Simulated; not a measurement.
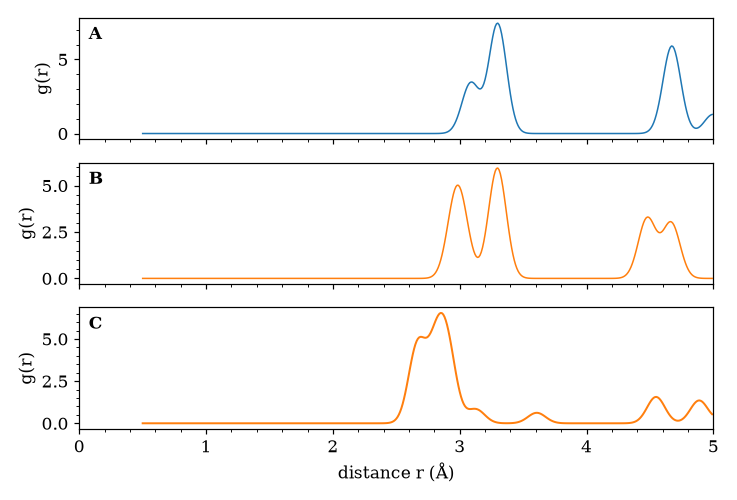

Partial pair correlation functions g(r) computed from the static structure of ZrIr (interface cell), each distance broadened by a Gaussian of σ = 0.07 Å. Structure used: the geometry relaxed (final pressure about 4.9 GPa) with DFT PBE, scalar-relativistic, plane waves, PAW.

```
Zr Ir
1.0
     3.30450    0.00000    0.00000
     0.00000    3.30450    0.00000
     0.00000    0.00000   13.07222
Zr Ir
4 4
Direct
  0.50000 0.50000 0.10643
  0.50000 0.50000 0.35989
  0.00000 0.00000 0.51511
  0.00000 0.00000 0.76857
  0.00000 0.00000 0.00779
  0.00000 0.00000 0.23931
  0.50000 0.50000 0.63569
  0.50000 0.50000 0.86721
```

Q: The panels are unlabelled. Name the pair for each.

A: panel A is Zr–Zr (first distance 3.09 Å); panel B is Ir–Ir (first distance 2.97 Å); panel C is Zr–Ir (first distance 2.67 Å).

Q: Give the first two coordination shells of each pair (distances closer than 0.12 Å counted as one shell; neighbours averaged over all atoms of the first element).

A:
| pair | first shell (Å) | neighbours in it | second shell (Å) | neighbours in the second |
| --- | --- | --- | --- | --- |
| Zr–Zr | 3.09 | 2 Zr per Zr | 3.30–3.31 | 5 |
| Ir–Ir | 2.97–3.03 | 3 Ir per Ir | 3.30 | 4 |
| Zr–Ir | 2.67 | 2 Ir per Zr | 2.82–2.91 | 4 |

Cost: the PBE cell relaxation behind this (8 atoms in its input) took 2.6 min of wall time on 2 threads of Arm Neoverse N1, with a peak memory of 0.65 GiB. Command: `dft run input.yaml --threads 2 --pin off --max-ram 5120MiB --backend cpu --events-out ev --progress --plain --runs-dir out`. The host was shared, so the time is rough. The program was a development build.
